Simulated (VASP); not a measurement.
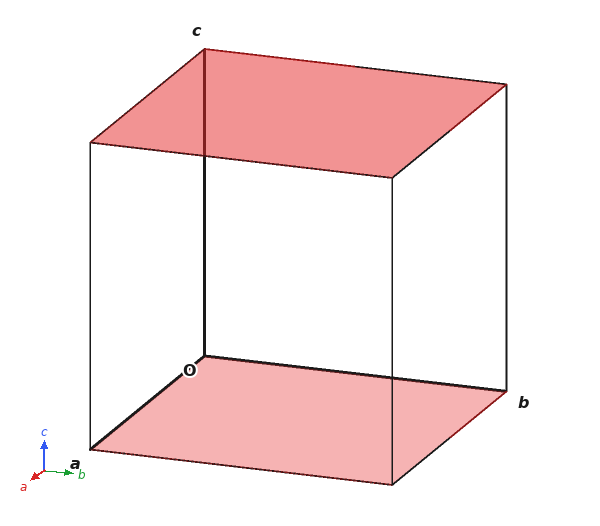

For GaSb, coordinates from a relaxation with VASP Kohn-Sham DFT of a periodic cell, vdW-DF, VASP PAW PBE potentials, recommended in VASP: every member of one family of equally spaced planes, hx + ky + lz = a whole number, that cuts the unit cell is shaded (one member passes through the origin O). Geometry calculated from the standardised cell; symmetry tolerance 0.002 Å.

a = 6.324 Å, b = 6.324 Å, c = 6.324 Å, α = 90.00°, β = 90.00°, γ = 90.00°.

Q: What are the Miller indices?

A: (0 0 1); the opposite sign names the same planes. The member next to the origin meets the axes a never, b never, c at 1.

Q: What is the spacing?

A: d = 6.324 Å.

Timing: the vdW-DF cell relaxation behind this (2 atoms in its input) took 3.3 min on one MPI rank of AMD EPYC 7R13 (Zen 3). The command was `mpirun -np 1 vasp_std > vasp.out`. The host was shared with other jobs.
